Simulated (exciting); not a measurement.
**Energy of YSb along an even scaling of the cell**

System: YSb (Fm-3m, 2 atoms in the cell).
Method: Kohn-Sham DFT of a periodic cell, PBEsol, all-electron LAPW+lo, shipped species files, no spin polarisation (exciting sodium).

The 6 runs differ only in the geometry, by an even scaling of the cell at fixed fractional positions. The structure derives from an entry of the Crystallography Open Database.

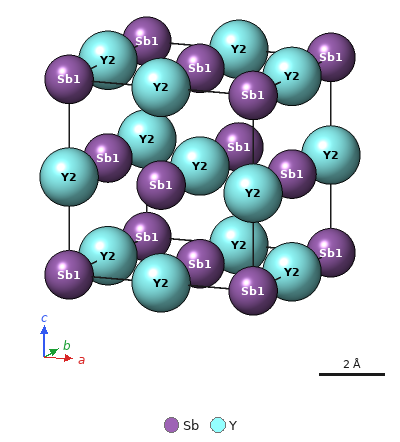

Figure 1. The structure of run 4 (spheres-only view of the cell 4 times as large as that of the calculation, set on its symmetry axes, seen slightly off an axis; atoms are numbered from 1 in the order of the input).

**Input of run 4**
```
<input>
  <title>YSb</title>
  <structure speciespath="./" tshift="false">
    <crystal scale="1">
      <basevect>0.000000000000 5.848702355717 5.848702355717</basevect>
      <basevect>5.848702355717 0.000000000000 5.848702355717</basevect>
      <basevect>5.848702355717 5.848702355717 0.000000000000</basevect>
    </crystal>
    <species speciesfile="Sb.xml" rmt="2.3">
      <atom coord="0.000000000000 0.000000000000 0.000000000000"/>
    </species>
    <species speciesfile="Y.xml" rmt="2.3">
      <atom coord="0.500000000000 0.500000000000 0.500000000000"/>
    </species>
  </structure>
  <groundstate do="fromscratch" ngridk="8 8 8" rgkmax="9" gmaxvr="14" lmaxapw="10" lmaxmat="10" lmaxvr="8" xctype="GGA_PBE_SOL" stype="Fermi Dirac" swidth="0.00183747" nempty="14" ValenceRelativity="iora*" epsengy="1e-05" epspot="1e-05" maxscl="60" tforce="true" outputlevel="normal"/>
</input>
```

Command:
```bash
OMP_NUM_THREADS=1 exciting_smp
```

Lattice vectors (Å) and fractional positions of run 4:
```
   0.000000    3.095000    3.095000
   3.095000    0.000000    3.095000
   3.095000    3.095000    0.000000
Sb  0.000000  0.000000  0.000000
Y   0.500000  0.500000  0.500000
```

Run 5 has the same physical settings and fractional positions; its lattice vectors (Å) are:
```
   0.000000    3.115497    3.115497
   3.115497    0.000000    3.115497
   3.115497    3.115497    0.000000
```

**Results, with one run withheld**

```tsv
run	volume per atom (Å³)	free energy per atom, from the lowest run given (meV)
1	27.868	4.32
2	28.461	0.00
3	29.054	1.15
4	29.647	6.73
5	30.240	?
6	30.833	30.54
```

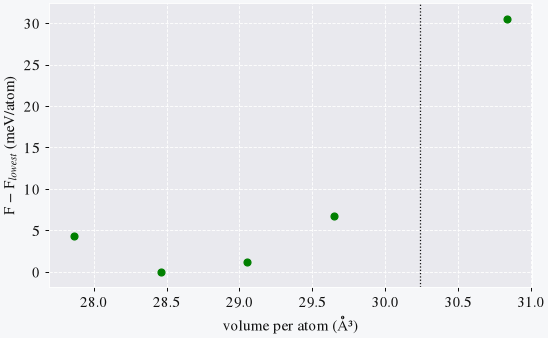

Figure 2. Free energy per atom of the runs given; the dotted line marks run 5.

Fit the runs given and predict run 5.

A cubic polynomial in V^(−2/3) (the Birch–Murnaghan form), fitted to the 5 runs given, misses them by at most 0.09 meV per atom. With x = V^(−2/3) − 0.10559 Å⁻², it reads F = 1.645 − 2902.7 x + 1.1648e+06 x² + 3.6825e+05 x³ (meV per atom). At run 5 it gives 16.74 meV per atom, and the run itself gives 16.82. The fit has its minimum at 28.637 Å³ per atom, where V d²F/dV² gives 66.2 GPa: the bulk modulus at this level, since symmetry fixes the shape and the positions.

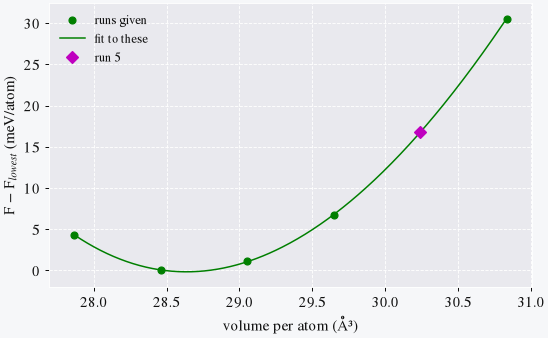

Figure 3. The fit and the withheld run.

**Some lines of the output (run 5)**
```
[...]
 Absolute change in total energy   (target) :  0.100973E-03  ( 0.100000E-04)
 Total energy                               :     -9864.66607509
 Fermi energy                               :         0.24637874
 DOS at Fermi energy (states/Ha/cell)       :         8.70218198
 Absolute change in total energy   (target) :  0.166389E-04  ( 0.100000E-04)
 Total energy                               :     -9864.66607943
 Fermi energy                               :         0.24637872
 DOS at Fermi energy (states/Ha/cell)       :         8.70220459
 Absolute change in total energy   (target) :  0.434353E-05  ( 0.100000E-04)
 Total energy                               :     -9864.66607993
 DOS at Fermi energy (states/Ha/cell)       :         8.70218178
 Absolute change in total energy   (target) :  0.495051E-06  ( 0.100000E-04)
 Total energy                               :     -9864.66607901
 DOS at Fermi energy (states/Ha/cell)       :         8.70218163
```

Wall-clock times with 2 atoms in the input: PBEsol single point, 68 s; PBEsol equation of state (5 runs), 61 to 81 s each. They ran on one thread of AMD EPYC 7R43 (Zen 3). This isn't a like-for-like benchmark. The hosts were shared with other jobs.
